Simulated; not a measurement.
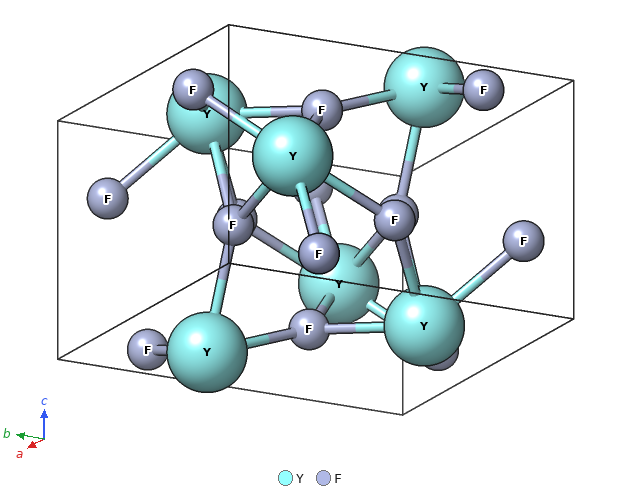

A ball-and-stick rendering, viewed from a general direction. The conventional unit cell is drawn as a box.

Edges and angles: a = 6.329 Å, b = 6.840 Å, c = 4.372 Å, α = 90.00°, β = 90.00°, γ = 90.00°.

Sticks mark F–Y up to 2.88 Å (cut-off distances).

The composition is YF₃.

**Name the space group.**

Pnma (No. 62), with Y on 4c, F on 4c and F on 8d.

**What are the neighbours of F?**

Each F has three Y at about 2.3 to 2.5 Å.

**How far does the bonding extend?**

The bonds build a three-dimensional framework.

The structure was taken from a structure as deposited in the Crystallography Open Database. Earlier steps of the study, as a rule a relaxation of our own, may have changed the cell and positions, so they can lie some per cent off the listed ones. It was run through an electronic-structure code as a DFT input.

Time and hardware: the run behind this (16 atoms in its input) took 9.2 min (wall time) on 4 threads of AMD EPYC (Zen 3), with a peak memory of 6 GiB. The host was shared, and the program was a development build.
